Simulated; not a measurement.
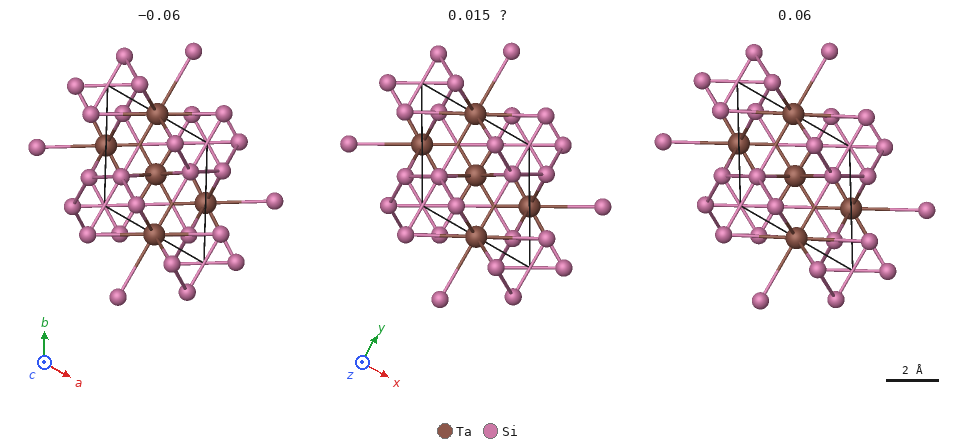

A crystal of TaSi$_{2}$ (P6_422): the cell is strained along x alone, with the atoms kept at their fractional coordinates. x, y and z are the Cartesian axes of the input. The picture is a ball-and-stick view of the cell of the calculation, seen along the c axis.

Computed with DFT r2SCAN, scalar-relativistic, plane waves, PAW. Set-up: plane-wave cutoff 500 eV; k-point mesh 12 × 12 × 6; occupations gaussian; smearing width 0.15 eV; no spin polarisation. Energies (free energies at the smearing named) are counted from the relaxed crystal.

| strain | E − E(ref) (meV/atom) |
| --- | --- |
| −0.060 | 73.1 |
| −0.030 | 16.9 |
| 0.000 | 0.0 |
| 0.015 | ? |
| 0.045 | 31.6 |
| 0.060 | 53.9 |

Fill in the missing row.

Answer. A straight line between the two neighbours gives 10.5 meV/atom. A cubic through the four nearest rows (−0.030, 0.000, 0.045, 0.060) gives, with Lagrange weights, (−0.1000)(16.9) + (0.7500)(0.0) + (0.6000)(31.6) + (−0.2500)(53.9) = 3.8 meV/atom. The calculation gives 3.8 meV/atom, so the cubic is right to the digits shown and the straight line 6.7 meV/atom too high, as the curve bends upwards here.

The whole profile:

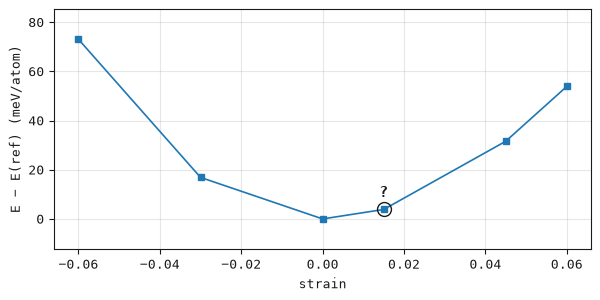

Timing: 6 of the runs behind this (r2SCAN single point; inputs of 9 atoms) took 41 s to 3.4 min of wall time each (median 2.5 min), on 2 threads of Arm Neoverse N1 or Intel Xeon Platinum 8259CL (Skylake/Cascade Lake). Launch command: `dft run input.yaml --threads 2 --pin off --max-ram 5120MiB --backend cpu --events-out ev --progress --plain --runs-dir out`. The hosts were shared with other jobs. The program was a development build.
